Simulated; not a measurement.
CsHgBr₃: several calculations on one system

## 1. Relaxation

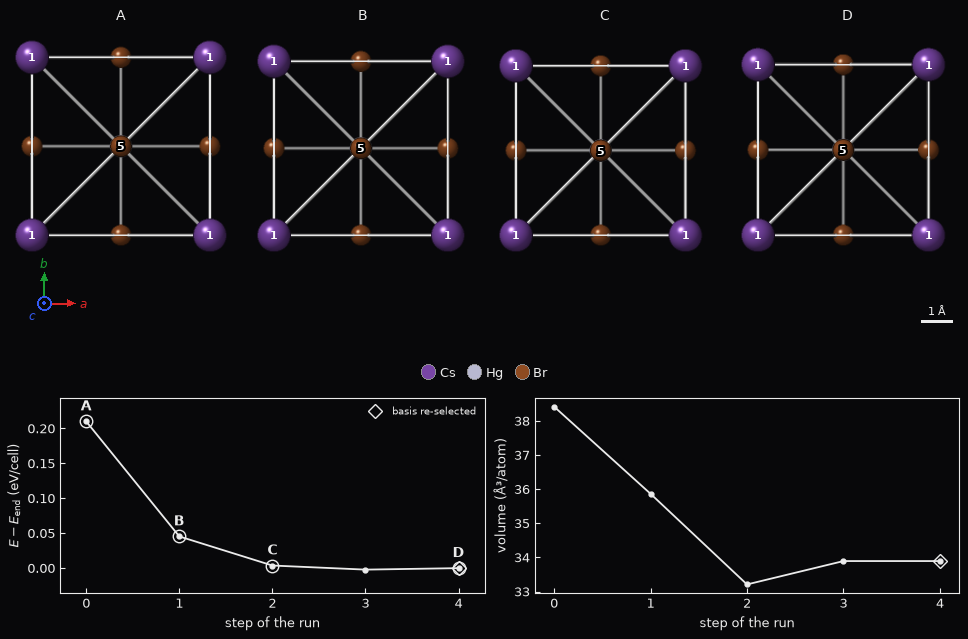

Frames of a relaxation of crystalline CsHgBr₃ (set up in Pm-3m), marked on the history of the run. The picture is a ball-and-stick view of the cell of the calculation, seen along the c axis.

These are results of an electronic-structure code, DFT PBEsol, scalar-relativistic, plane waves, PAW, not measurements. Set-up: plane-wave cutoff 420 eV; k-point mesh 6 × 6 × 6; occupations gaussian; smearing width 0.1 eV; no spin polarisation; cell and atoms relaxed; force threshold 0.005 eV/Å; at most 80 steps.

### Describe the path.

Over 3 accepted moves (4 points after the start) the energy falls by 0.210 eV per cell of the calculation. All forces vanish by symmetry, so only the cell relaxes. The pressure goes from −2.59 to −0.01 GPa. The SCF was repeated once at an unchanged geometry on a basis and grid sized afresh for the cell, which shifted the energy by 2.1 meV per cell of the calculation at most. The atoms keep their places relative to the cell (all moves are under 0.005 Å). The drawn cell changes as follows: a = b = c 5.770 → 5.534 Å (−4.1 %); the volume changes by −11.8 %. Among the contacts that change: Br–Cs 4.080 → 3.913 Å, Br–Hg 2.885 → 2.767 Å. The space group stays Pm-3m (No. 221). Cost: 31 s on 1 thread of Arm Neoverse V2, with other jobs on the host, peak memory 0.45 GiB. Energy changes below include the shifts from bases selected anew. From step 0 to 1: volume −6.6 %, energy −0.165 eV per cell of the calculation. From step 1 to 2: volume −7.4 %, energy −41.7 meV per cell of the calculation. From step 2 to 4: volume +2.1 %, energy −3.7 meV per cell of the calculation.

| step | E − E(0), meV/atom | pressure, GPa | volume, Å³/atom | note |
| --- | --- | --- | --- | --- |
| 0 | 0.00 | -2.59 | 38.420 |  |
| 1 | -32.93 | -1.42 | 35.866 |  |
| 2 | -41.26 | 0.61 | 33.210 |  |
| 3 | -42.44 | -0.02 | 33.895 |  |
| 4 | -42.01 | -0.01 | 33.895 | same geometry, new basis |

## 2. Relaxation

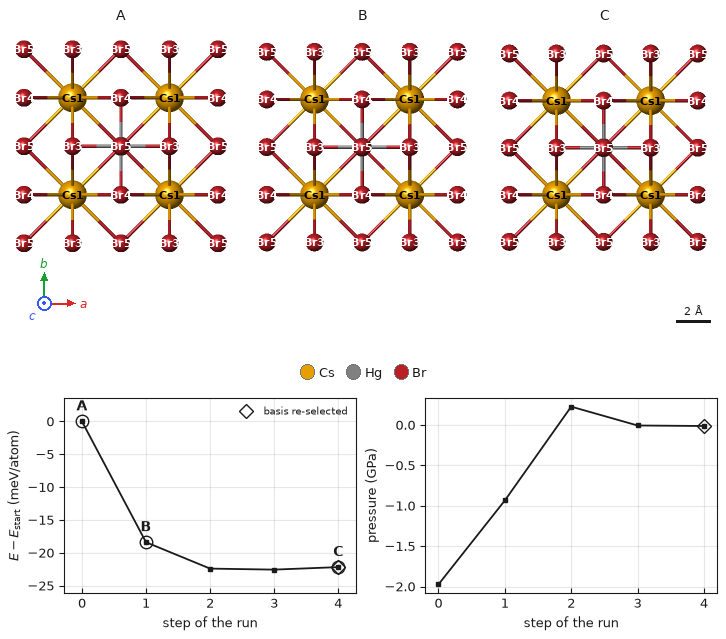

Frames of a relaxation of crystalline CsHgBr3 (set up in Pm-3m), marked on the history of the run. A ball-and-stick model of the cell of the calculation, seen along the c axis.

Level of theory: DFT r2SCAN, scalar-relativistic, plane waves, PAW.

Input
```yaml
crystal:
  lattice:
    - [5.77, 0.0, 0.0]
    - [0.0, 5.77, 0.0]
    - [0.0, 0.0, 5.77]
  atoms:
    - { symbol: Cs, position: [0.0, 0.0, 0.0] }
    - { symbol: Hg, position: [0.5, 0.5, 0.5] }
    - { symbol: Br, position: [0.0, 0.5, 0.5] }
    - { symbol: Br, position: [0.5, 0.0, 0.5] }
    - { symbol: Br, position: [0.5, 0.5, 0.0] }
basis:
  ecutwfc: 500
kpoints:
  mp_grid: { grid: [6, 6, 6] }
hamiltonian:
  xc: r2scan
scf:
  occupations: { method: gaussian, width: 0.1 }
output:
  forces: true
  stress: true
  eigenvalues: true
relax:
  adjacent_minimum: "off"
  f_tol: 0.005
  max_steps: 80
  cell: { stress_tol: 0.05 }
```

Launched with:
```bash
dft run input.yaml --threads 1 --pin off --max-ram 2560MiB --backend cpu --events-out ev --progress --plain --runs-dir out
```

**Describe the path.**

After 3 accepted moves (4 points after the start) the energy has fallen by 22.2 meV per atom. All forces vanish by symmetry, so only the cell relaxes. The pressure goes from −1.97 to −0.01 GPa. The SCF was repeated once at an unchanged geometry on a basis and grid sized afresh for the cell, which shifted the energy by 0.4 meV per atom at most. No atom moves by more than 0.005 Å relative to the cell. The volume changes by −8.5 %, with a = b = c 5.770 → 5.602 Å (−2.9 %). Among the contacts that change: Cs1–Br3 4.080 → 3.961 Å, Hg2–Br3 2.885 → 2.801 Å. The space group stays Pm-3m (No. 221). From step 0 to 1: volume −5.1 %, energy −18.4 meV per atom. From step 1 to 4: volume −3.6 %, energy −3.8 meV per atom.

```csv
step,"E − E(0), meV/atom","pressure, GPa","volume, Å³/atom",note
0,0.00,-1.97,38.420,
1,-18.39,-0.93,36.464,
2,-22.40,0.23,34.869,
3,-22.56,-0.01,35.156,
4,-22.17,-0.01,35.156,"same geometry, new basis"
```

## 3. A change

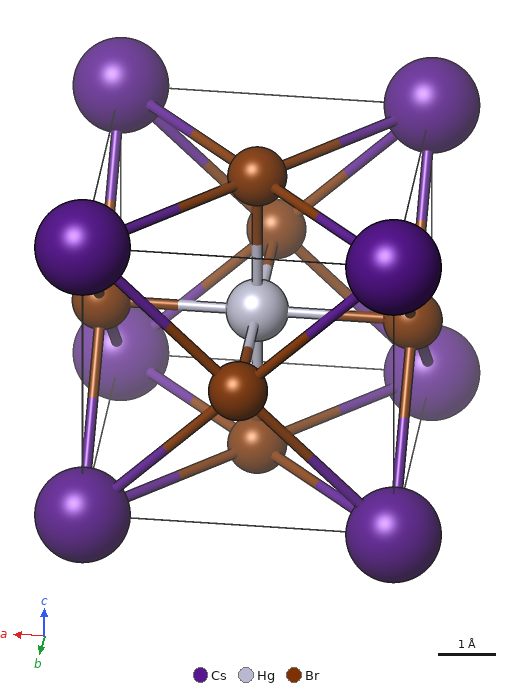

The starting point is a crystal of CsHgBr3 (set up in Pm-3m). A ball-and-stick model of the cell of the calculation, seen from a free direction.

Theory: DFT PBEsol, scalar-relativistic, plane waves, PAW. Set-up: plane-wave cutoff 420 eV; k-point mesh 6 × 6 × 6; occupations gaussian; smearing width 0.1 eV; no spin polarisation.

The variant: All lengths are scaled by +1.0 % (volume +3.0 %), the atoms keeping their fractional coordinates. No relaxation follows.

### Predict the response.

It costs 2.7 meV per atom. The pressure goes from 0.0 to −0.8 GPa. All forces vanish by symmetry. Among the bonded contacts that change: Br–Cs 3.913 → 3.952 Å, Br–Hg 2.767 → 2.794 Å. The space group stays Pm-3m (No. 221).

## 4. Series

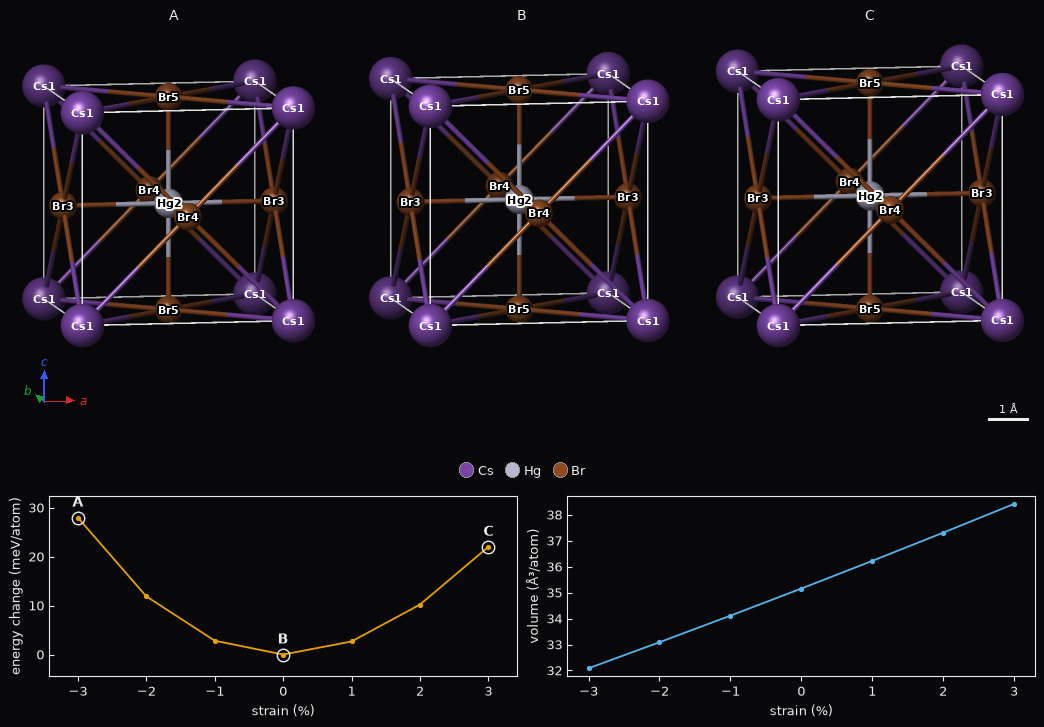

Members of a series of calculations on a crystal of CsHgBr₃ (set up in Pm-3m), marked on the first curve. Style: ball-and-stick. Shown: the cell of the calculation, slightly off an axis.

Theory: DFT r2SCAN, scalar-relativistic, plane waves, PAW. (plane-wave cutoff 500 eV; k-point mesh 6 × 6 × 6; occupations gaussian; smearing width 0.1 eV; no spin polarisation)

### Describe the series.

Equal strain along all axes, cell held, atoms relaxed. A (strain −3.0 %): energy change 28.0 meV/atom, volume 32.09 Å³ per atom. B (strain 0.0 %): energy change 0.0 meV/atom, volume 35.16 Å³ per atom. C (strain 3.0 %): energy change 22.0 meV/atom, volume 38.42 Å³ per atom. The rest compares A with C. The drawn cell changes as follows: a = b = c 5.434 → 5.770 Å (+6.2 %); the volume changes by +19.7 %. Among the bonded contacts that change: Br–Cs 3.842 → 4.080 Å, Br–Hg 2.717 → 2.885 Å.
